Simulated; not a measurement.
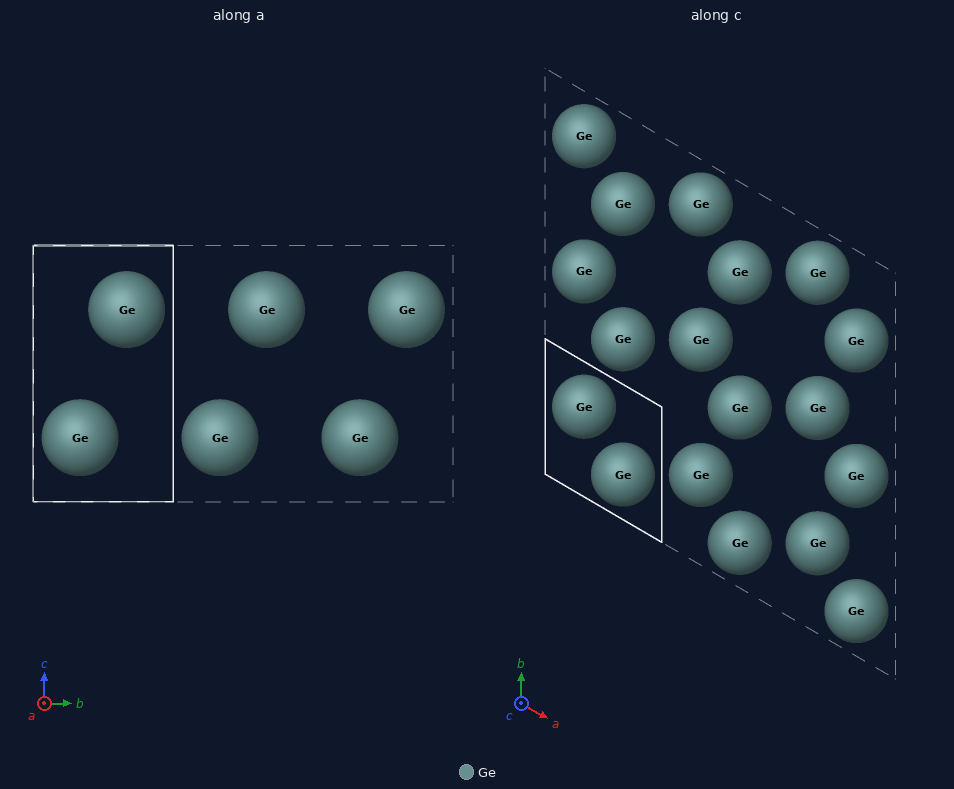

An orthographic spheres-only view of the structure, along the a axis and along the c axis. The simulation cell (solid box) is repeated to 3×3×1 cells.

The program read this input:
```yaml
crystal:
  lattice:
    - [1.488052925, -2.59468961, 0.0]
    - [1.488052925, 2.59468961, 0.0]
    - [0.0, 0.0, 4.72759579]
  atoms:
    - { symbol: Ge, position: [0.66655337, 0.33344663, 0.25] }
    - { symbol: Ge, position: [0.33344663, 0.66655337, 0.75] }
basis:
  ecutwfc: 420
kpoints:
  mp_grid: { grid: [18, 18, 10] }
hamiltonian:
  xc: lda
scf:
  occupations: { method: gaussian, width: 0.15 }
output:
  forces: true
  stress: true
  eigenvalues: true
```
Run as:
```sh
dft run input.yaml --threads 1 --pin off --max-ram 1228MiB --backend cpu --events-out ev --progress --plain --runs-dir out
```

All computed values are from DFT LDA, scalar-relativistic, plane waves, PAW. Settings: a cutoff energy of 420 eV, k-point mesh 18×18×10, Gaussian smearing of 0.15 eV, no spin polarisation.

How large a gap does the method give, if there is one?

No gap: in this calculation bands cross the Fermi level.

What is the computed pressure?

The computed pressure is -1.3 GPa (stretched: it would shrink).

Its origin is a structure listed in the Materials Project. Earlier steps of the study may have refined or changed the cell and positions. A calculation with the program used it as input.

Timing: the LDA single point behind this (2 atoms in its input) took 14 s (wall time) on one thread (processor not recorded). The program was a development build.
